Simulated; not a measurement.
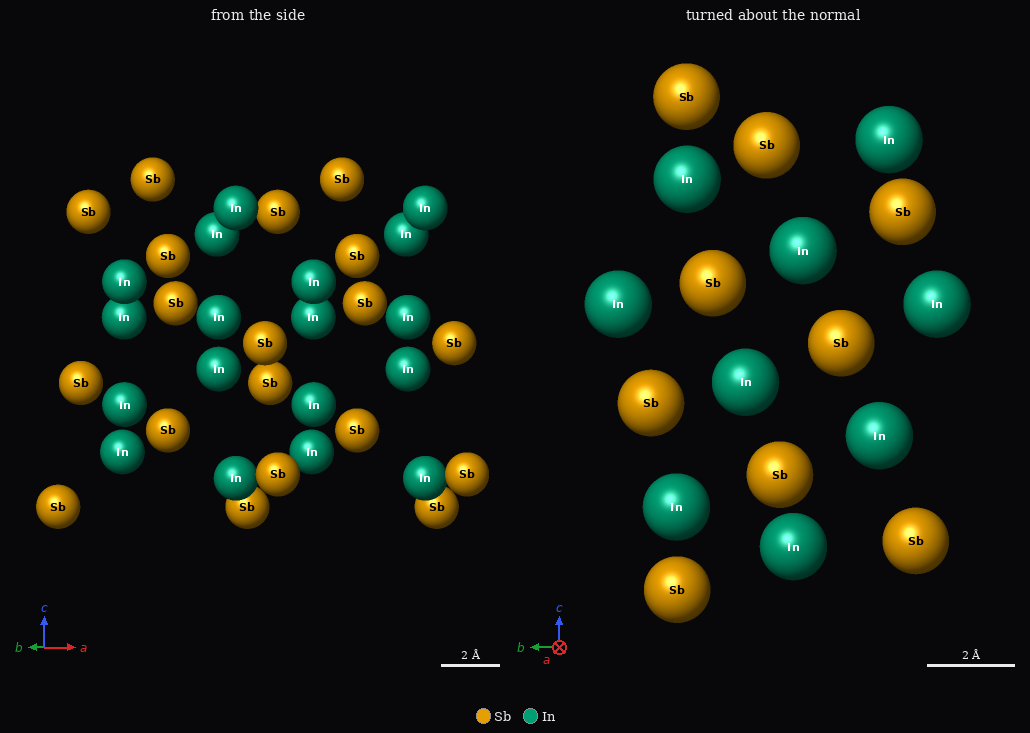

A spheres-only picture of a periodic slab, seen from the side and turned about the normal. The surface normal points up in side views; the vacuum is left out. 2×1 cells are drawn in the plane, with atoms at the edges repeated.

The cell holds 8 In, 9 Sb. The slab was cut from bulk InSb (F-43m).

With which atoms do the two faces end?

Answer. The top face ends in Sb, the bottom face in Sb. The two faces are alike.

Read the thickness off the scale bar.

Answer. About 11 Å from the lowest to the highest atom.

Along which plane was the crystal cut?

Answer. (2 1 0).

The model was built from a structure based on an entry of the Crystallography Open Database, from which, or from its relaxed cell, a slab was cut. The atoms were relaxed in a fixed cell with the program, DFT r2SCAN, scalar-relativistic, plane waves, PAW.

The r2SCAN relaxation behind this (17 atoms in its input) took 13 min of wall time on 4 threads of AMD EPYC 9R45 (Zen 5), with a peak memory of 8.2 GiB. The host was shared, so the time is rough. The program was a development build.
